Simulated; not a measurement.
Consider NaCrO₂.

```cif
data_structure
_symmetry_space_group_name_H-M 'P 1'
_symmetry_Int_Tables_number 1
_cell_length_a 2.9889
_cell_length_b 2.9889
_cell_length_c 15.8017
_cell_angle_alpha 90.000
_cell_angle_beta 90.000
_cell_angle_gamma 120.000
_cell_volume 122.25
loop_
_atom_site_label
_atom_site_type_symbol
_atom_site_fract_x
_atom_site_fract_y
_atom_site_fract_z
_atom_site_occupancy
Na1 Na 0.33333 0.66667 0.16667 1
Na2 Na 0.00000 0.00000 0.50000 1
Na3 Na 0.66667 0.33333 0.83333 1
Cr1 Cr 0.00000 0.00000 0.00000 1
Cr2 Cr 0.66667 0.33333 0.33333 1
Cr3 Cr 0.33333 0.66667 0.66667 1
O1 O 0.00000 0.00000 0.26757 1
O2 O 0.66667 0.33333 0.60090 1
O3 O 0.33333 0.66667 0.93424 1
O4 O 0.66667 0.33333 0.06576 1
O5 O 0.33333 0.66667 0.39910 1
O6 O 0.00000 0.00000 0.73243 1
```

Space group R-3m; a structure from a database of computed crystals, not necessarily the ambient phase; spin-polarised.

Method: DFT r2SCAN, scalar-relativistic, plane waves, PAW.

**What will maps of the valence pseudo-density, electron localisation function and spin density show?**

Cr–O (2.01 Å): ρ is about 0.57 e/Å³ halfway; the ELF peaks at about 0.85 in the valence shell of O, 0.7 Å from its nucleus, and is about 0.20 at the midpoint; no shared electron pair shows on this line.
Na–O (2.35 Å): ρ at the midpoint is about 0.16 e/Å³; the ELF is about 0.15 at the midpoint; a largely ionic contact.
The spin density sits on Cr: +2.5 μB (×3) in one cell of 12 atoms: parallel moments, as they must be, since the calculation's own cell holds one magnetic site. The cell of the calculation (4 atoms) carries 3.0 μB of net spin moment.

**Metal or insulator at this level of theory?**

It is gapped, with a Kohn–Sham gap of 2.5 eV on the k-point mesh, an upper bound to the gap of this method.

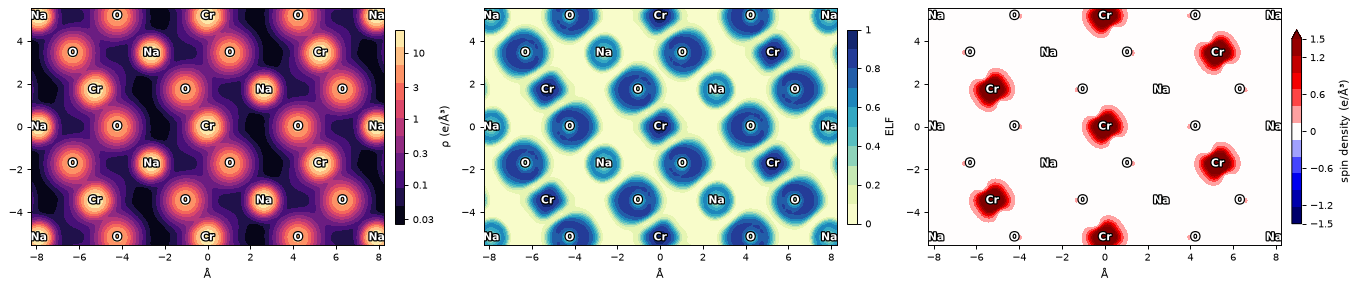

Computed valence pseudo-density, electron localisation function and spin density on the (110) plane of the conventional cell, in this order. 

In a PAW calculation such maps are meaningful between the atoms, not at the nuclei.

The r2SCAN cell relaxation behind this (4 atoms in its input) took 1.7 min of wall time on one thread of Arm Neoverse V1. Launch command: `dft run input.yaml --threads 1 --pin off --max-ram 2560MiB --backend cpu --events-out ev --progress --plain --runs-dir out`. The host was shared with other jobs. The program was a development build.
